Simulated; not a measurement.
The calculation's input:

```
crystal:
  lattice:
    - [6.1838730322, 0.0, 0.0]
    - [-3.0919365161, 5.3553911397, 0.0]
    - [0.0, 0.0, 10.1485845858]
  atoms:
    - { symbol: Si, position: [0.1666666667, 0.3333333333, 0.2497908536] }
    - { symbol: Si, position: [0.1666666667, 0.3333333333, 0.7497908536] }
    - { symbol: Si, position: [0.1666666667, 0.8333333333, 0.2497908536] }
    - { symbol: Si, position: [0.1666666667, 0.8333333333, 0.7497908536] }
    - { symbol: Si, position: [0.6666666667, 0.3333333333, 0.2497908536] }
    - { symbol: Si, position: [0.6666666667, 0.3333333333, 0.7497908536] }
    - { symbol: Si, position: [0.6666666667, 0.8333333333, 0.2497908536] }
    - { symbol: Si, position: [0.6666666667, 0.8333333333, 0.7497908536] }
    - { symbol: Si, position: [0.3333333333, 0.1666666667, 0.4997908536] }
    - { symbol: Si, position: [0.3333333333, 0.1666666667, 0.9997908536] }
    - { symbol: Si, position: [0.3333333333, 0.6666666667, 0.4997908536] }
    - { symbol: Si, position: [0.3333333333, 0.6666666667, 0.9997908536] }
    - { symbol: Si, position: [0.8333333333, 0.1666666667, 0.4997908536] }
    - { symbol: Si, position: [0.8333333333, 0.1666666667, 0.9997908536] }
    - { symbol: Si, position: [0.8333333333, 0.6666666667, 0.4997908536] }
    - { symbol: Si, position: [0.8333333333, 0.6666666667, 0.9997908536] }
    - { symbol: C, position: [0.1666666667, 0.3333333333, 0.4377091464] }
    - { symbol: C, position: [0.1666666667, 0.3333333333, 0.9377091464] }
    - { symbol: C, position: [0.1666666667, 0.8333333333, 0.4377091464] }
    - { symbol: C, position: [0.1666666667, 0.8333333333, 0.9377091464] }
    - { symbol: C, position: [0.6666666667, 0.3333333333, 0.4377091464] }
    - { symbol: C, position: [0.6666666667, 0.3333333333, 0.9377091464] }
    - { symbol: C, position: [0.6666666667, 0.8333333333, 0.4377091464] }
    - { symbol: C, position: [0.6666666667, 0.8333333333, 0.9377091464] }
    - { symbol: C, position: [0.3333333333, 0.1666666667, 0.1877091464] }
    - { symbol: C, position: [0.3333333333, 0.1666666667, 0.6877091464] }
    - { symbol: C, position: [0.3333333333, 0.6666666667, 0.1877091464] }
    - { symbol: C, position: [0.3333333333, 0.6666666667, 0.6877091464] }
    - { symbol: C, position: [0.8333333333, 0.1666666667, 0.1877091464] }
    - { symbol: C, position: [0.8333333333, 0.1666666667, 0.6877091464] }
    - { symbol: C, position: [0.8333333333, 0.6666666667, 0.1877091464] }
    - { symbol: C, position: [0.8333333333, 0.6666666667, 0.6877091464] }
    - { symbol: Li, position: [-0.0061746892, -0.0057739303, 0.0896292811], spin: 1.0 }
basis:
  ecutwfc: 420
  xc_grid: 2
kpoints:
  mp_grid: { grid: [2, 2, 2], shift: [0.0, 0.0, 0.0] }
hamiltonian:
  xc: pbe
scf:
  occupations: { method: gaussian, width: 0.02 }
output:
  forces: true
  stress: false
  eigenvalues: true
  populations: true
  write_density: true
  write_potential: true
  elf: true
  volumetric_format: npy
magnetization:
  spin_polarized: true
relax:
  adjacent_minimum: "off"
  f_tol: 0.02
  max_steps: 60
```

Command:

```sh
dft run input.yaml --threads 4 --pin off --max-ram 8192MiB --backend cpu --events-out ev --progress --plain --runs-dir out
```

The fields are those of the relaxed geometry.

The SCF solution may not be the lowest one; spin-polarised.

These are results of an electronic-structure code, DFT PBE, scalar-relativistic, plane waves, PAW, not measurements.

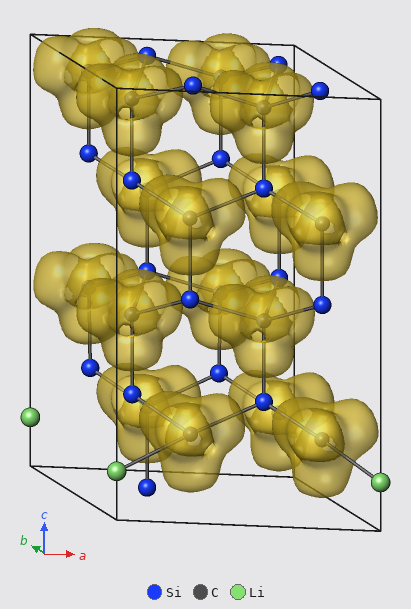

LiSi₁₆C₁₆ (cell with a defect). Isosurface of the electron localisation function at 0.7 (yellow), seen slightly off an axis. Only the valence region is drawn (cores and ρ < 0.01 e/Å³ removed). Sticks mark near contacts.

In a PAW calculation such maps are meaningful between the atoms, not at the nuclei.

**Identify the bonds, lone pairs and shells in this picture.**

The surface consists of 16 regions on C in which the atom's valence shell and bonds are merged, counted in one cell of 33 atoms. Regions shared between cells count once. Profiles from the grid: Si–C (1.83 Å): the ELF peaks at about 0.95 between the atoms. Li–C (1.94 Å): the ELF peaks at about 0.70 in the valence shell of C, 0.7 Å from its nucleus, and is about 0.55 at the midpoint.

Timing: a run of the PBE relaxation behind this (33 atoms in its input) took 1.7 min of wall time on 4 threads of Arm Neoverse V2, with a peak memory of 1.4 GiB. The host was shared, and the program was a development build.
